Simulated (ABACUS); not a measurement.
# Electronic-structure run of PbTe (part 2 of 2)

Continued. System: PbTe (Fm-3m, 2 atoms in the cell). Method: Kohn-Sham DFT of a periodic cell, B86bPBE, GBRV ultrasoft 1.5 PBE, no spin polarisation (ABACUS 3.10.1); cutoff 544.23 eV, 6×6×6 k-mesh, fermi-dirac of 0.05 eV. The structure derives from an entry of the Crystallography Open Database.

Geometry of the input (Å; fractional positions):
```
0.0000  3.2310  3.2310
3.2310  0.0000  3.2310
3.2310  3.2310  0.0000
Pb 0.0000  0.0000  0.0000
Te 0.5000  0.5000  0.5000
```

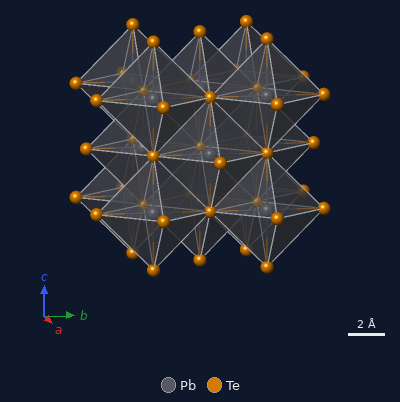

The input geometry (polyhedral view of the cell 4 times as large as that of the calculation, set on its symmetry axes, seen slightly off an axis; polyhedra are completed across the faces of the cell).

### The program's output, continued
```
 SETUP K-POINTS
                                    nspin = 1
                   Input type of k points = Monkhorst-Pack(Gamma)
                                   nkstot = 216
                       right hand lattice = 1
(for reciprocal lattice: )
                             BRAVAIS TYPE = 2
                     BRAVAIS LATTICE NAME = 02. Cubic I (body-centered)
                                    ibrav = 2
                       right hand lattice = 1
(for k-lattice: )
                             BRAVAIS TYPE = 2
                     BRAVAIS LATTICE NAME = 02. Cubic I (body-centered)
                                    ibrav = 2
                       right hand lattice = 1
                        ROTATION MATRICES = 48
                               nkstot_ibz = 16
K-POINTS REDUCTION ACCORDING TO SYMMETRY
     IBZ    DIRECT_X    DIRECT_Y    DIRECT_Z  WEIGHT  ibz2bz
       1  0.00000000  0.00000000  0.00000000  0.0046       0
       2  0.16666667  0.16666667  0.16666667  0.0370       1
       3  0.33333333  0.33333333  0.33333333  0.0370       2
       4  0.50000000  0.50000000  0.50000000  0.0185       3
       5  0.16666667  0.16666667  0.00000000  0.0278       7
       6  0.33333333  0.33333333  0.16666667  0.1111       8
       7  0.50000000  0.50000000  0.33333333  0.1111       9
       8  0.50000000  0.33333333  0.33333333  0.1111      10
       9  0.33333333  0.16666667  0.16666667  0.0556      11
      10  0.33333333  0.33333333  0.00000000  0.0278      14
      11  0.50000000  0.50000000  0.16666667  0.1111      15
      12 -0.33333333  0.33333333  0.33333333  0.0556      16
      13  0.50000000  0.50000000  0.00000000  0.0139      21
      14  0.50000000  0.33333333  0.16666667  0.1111      51
      15  0.50000000  0.33333333 -0.33333333  0.1111      52
      16  0.50000000  0.33333333 -0.16666667  0.0556      58

                               nkstot now = 16
[... K-POINTS DIRECT COORDINATES: 16 rows ...]

           k-point number in this process = 4
       minimum distributed K point number = 4
[... stars of the k points ...]

[... K-POINTS CARTESIAN COORDINATES: 4 rows ...]

[... K-POINTS DIRECT COORDINATES: 4 rows ...]

 SETUP PLANE WAVES FOR WAVE FUNCTIONS
     energy cutoff for wavefunc (unit:Ry) = 40
              fft grid for wave functions = [ 36, 36, 36 ]
                    number of plane waves = 2421
                         number of sticks = 241

 PARALLEL PW FOR WAVE FUNCTIONS
     PROC   COLUMNS(POT)             PW
        1            241           2421
 --------------- sum -------------------
        1            241           2421

 SETUP NONLOCAL PSEUDOPOTENTIALS IN PLANE WAVE BASIS
 Pb non-local projectors:
 projector 1 L=0
 projector 2 L=0
 projector 3 L=1
 projector 4 L=1
 projector 5 L=2
 projector 6 L=2
 Te non-local projectors:
 projector 1 L=0
 projector 2 L=0
 projector 3 L=1
 projector 4 L=1
 projector 5 L=2
      TOTAL NUMBER OF NONLOCAL PROJECTORS = 31

 Init Non-Local PseudoPotential table :
 Init Non-Local-Pseudopotential done.

                                     npwx = 1946

 Make real space PAO into reciprocal space.
       max mesh points in Pseudopotential = 789
     dq(describe PAO in reciprocal space) = 0.01
                                    max q = 763

 number of pseudo atomic orbitals for Pb is 3
WARNING: norm of atomic wavefunction # 3 of atomic type Pb is 0.999412, renormalized

 number of pseudo atomic orbitals for Te is 2
WARNING: norm of atomic wavefunction # 2 of atomic type Te is 0.999973, renormalized

 -------------------------------------------
 SELF-CONSISTENT
 -------------------------------------------
                                 init_chg = atomic

 PW ALGORITHM --------------- ION=   1  ELEC=   1--------------------------------

 Notice: Threshold on eigenvalues was too large.
 hsover_error=0.2 > DRHO=0.0351478
 Origin diag ethr = 0.01
 New diag ethr = 0.000175739

 Density error is 0.0350027011782
                          Error Threshold = 0.000175738961623
----------------------------------------------------------
     Energy           Rydberg                 eV
----------------------------------------------------------
 E_KohnSham     -190.9288141336      -2597.7197845998
 E_Harris       -191.7980306504      -2609.5460820236
 E_Fermi        0.5692309133         7.7447838988
----------------------------------------------------------

 PW ALGORITHM --------------- ION=   1  ELEC=   2--------------------------------

 Density error is 0.00256866389272
                          Error Threshold = 0.000175013505891
----------------------------------------------------------
     Energy           Rydberg                 eV
----------------------------------------------------------
 E_KohnSham     -190.9373679992      -2597.8361659119
 E_Harris       -190.6859379239      -2594.4152842394
 E_Fermi        0.5761860666         7.8394136141
----------------------------------------------------------

 PW ALGORITHM --------------- ION=   1  ELEC=   3--------------------------------

 Density error is 0.000187731127396
                          Error Threshold = 1.28433194636e-05
----------------------------------------------------------
     Energy           Rydberg                 eV
----------------------------------------------------------
 E_KohnSham     -190.9379987204      -2597.8447473138
 E_Harris       -190.9645153310      -2598.2055243094
 E_Fermi        0.5753978735         7.8286896967
----------------------------------------------------------

 PW ALGORITHM --------------- ION=   1  ELEC=   4--------------------------------

 Density error is 1.61839908055e-06
                          Error Threshold = 9.38655636982e-07
----------------------------------------------------------
     Energy           Rydberg                 eV
----------------------------------------------------------
 E_KohnSham     -190.9380187829      -2597.8450202791
 E_Harris       -190.9309472064      -2597.7488065440
 E_Fermi        0.5760603857         7.8377036375
----------------------------------------------------------

 PW ALGORITHM --------------- ION=   1  ELEC=   5--------------------------------

 Density error is 2.22839180012e-07
                          Error Threshold = 8.09199540273e-09
----------------------------------------------------------
     Energy           Rydberg                 eV
----------------------------------------------------------
 E_KohnSham     -190.9380194192      -2597.8450289362
 E_Harris       -190.9367411761      -2597.8276375461
 E_Fermi        0.5762046000         7.8396657735
----------------------------------------------------------

 PW ALGORITHM --------------- ION=   1  ELEC=   6--------------------------------

 Density error is 4.38960250324e-09
                          Error Threshold = 1.11419590006e-09
----------------------------------------------------------
     Energy           Rydberg                 eV
----------------------------------------------------------
 E_KohnSham     -190.9380194655      -2597.8450295661
 E_KS(sigma->0) -190.9380185944      -2597.8450177143
 E_Harris       -190.9379305533      -2597.8438198534
 E_band         -4.9080082152        -66.7768775578
 E_one_elec     -45.9446161062       -625.1085714674
 E_Hartree      35.1741925506        478.5694412375
 E_xc           -78.0693840776       -1062.1884628054
 E_Ewald        -102.0982100902      -1389.1174128273
 E_entropy(-TS) -0.0000017422        -0.0000237036
 E_descf        0.0000000000         0.0000000000
 E_exx          0.0000000000         0.0000000000
 E_Fermi        0.5762845253         7.8407532131
----------------------------------------------------------

 charge density convergence is achieved
 final etot is -2597.8450296 eV
 EFERMI = 7.8407532131 eV
The vacuum level is 22.071941531 eV

 STATE ENERGY(eV) AND OCCUPATIONS    NSPIN == 1
 1/4 kpoint (Cartesian) = 0.0000 0.0000 0.0000 (1917 pws)
       1       -9.27853     0.00925926
       2       -9.27853     0.00925926
       3       -9.26950     0.00925926
       4       -9.26950     0.00925926
       5       -9.26950     0.00925926
       6       -4.55120     0.00925926
       7        1.85044     0.00925926
       8        6.12918     0.00925926
       9        6.12918     0.00925926
      10        6.12918     0.00925926
      11        11.6235    1.28849e-35
      12        11.6235    1.28849e-35
      13        11.6235    1.28849e-35
      14        13.2508    9.44663e-50
      15        13.2508    9.44663e-50
      16        13.2508    9.44663e-50
      17        15.0668    1.59212e-65
      18        15.0847    1.11210e-65
      19        15.4591    6.23132e-69
      20        15.4591    6.23132e-69

 2/4 kpoint (Cartesian) = 0.025792 0.025792 0.025792 (1940 pws)
       1       -9.28145      0.0740741
       2       -9.28145      0.0740741
       3       -9.26876      0.0740741
       4       -9.26555      0.0740741
       5       -9.26555      0.0740741
       6       -4.31517      0.0740741
       7        1.12770      0.0740741
       8        6.19841      0.0740741
       9        6.19841      0.0740741
      10        6.51143      0.0740741
      11        10.4084    3.68973e-24
      12        10.6300    4.38719e-26
      13        10.6300    4.38719e-26
      14        13.1983    2.16115e-48
      15        13.7809    1.87882e-53
      16        13.7809    1.87882e-53
      17        15.5358    1.07559e-68
      18        16.6125    4.77526e-78
      19        16.9333    7.81698e-81
      20        16.9333    7.81698e-81

 3/4 kpoint (Cartesian) = 0.051584 0.051584 0.051584 (1940 pws)
       1       -9.28845      0.0740741
       2       -9.28845      0.0740741
       3       -9.26745      0.0740741
       4       -9.25644      0.0740741
       5       -9.25644      0.0740741
       6       -3.67098      0.0740741
       7      -0.262706      0.0740741
       8        6.40973      0.0740741
       9        6.40973      0.0740741
      10        7.08735      0.0740741
      11        8.94503    1.89679e-11
      12        9.29867    1.60834e-14
      13        9.29867    1.60834e-14
      14        14.1799    6.42820e-57
      15        15.1869    1.15247e-65
      16        15.1869    1.15247e-65
      17        15.5481    8.40347e-69
      18        18.5248        0.00000
      19        19.6723        0.00000
      20        19.6723        0.00000

 4/4 kpoint (Cartesian) = 0.077375 0.077375 0.077375 (1946 pws)
       1       -9.29207      0.0370370
       2       -9.29207      0.0370370
       3       -9.26689      0.0370370
       4       -9.25175      0.0370370
       5       -9.25175      0.0370370
       6       -3.11958      0.0370370
       7       -1.12301      0.0370370
       8        6.58470      0.0370370
       9        6.58470      0.0370370
      10        7.48049      0.0370096
      11        8.19898    2.86300e-05
      12        8.70339    1.19093e-09
      13        8.70339    1.19093e-09
      14        15.5491    4.12065e-69
      15        16.0228    3.16246e-73
      16        16.7501    1.52274e-79
      17        16.7597    1.25804e-79
      18        16.7597    1.25804e-79
      19        18.3611        0.00000
      20        18.3611        0.00000

------------------------------------------------------------------------------------------
 TOTAL-FORCE (eV/Angstrom)
------------------------------------------------------------------------------------------
                       Pb1         0.0000000000         0.0000000000         0.0000000000
                       Te1         0.0000000000         0.0000000000         0.0000000000
------------------------------------------------------------------------------------------

----------------------------------------------------------------
 TOTAL-STRESS (KBAR)
----------------------------------------------------------------
        24.4940663338         0.0000000000        -0.0000000000
         0.0000000000        24.4940663338         0.0000000000
        -0.0000000000         0.0000000000        24.4940663338
----------------------------------------------------------------
 TOTAL-PRESSURE: 24.494066 KBAR

 --------------------------------------------
 !FINAL_ETOT_IS -2597.8450295661236851 eV
 --------------------------------------------
```

Launch command: `OMP_NUM_THREADS=1 mpirun -np 4 abacus > log`.
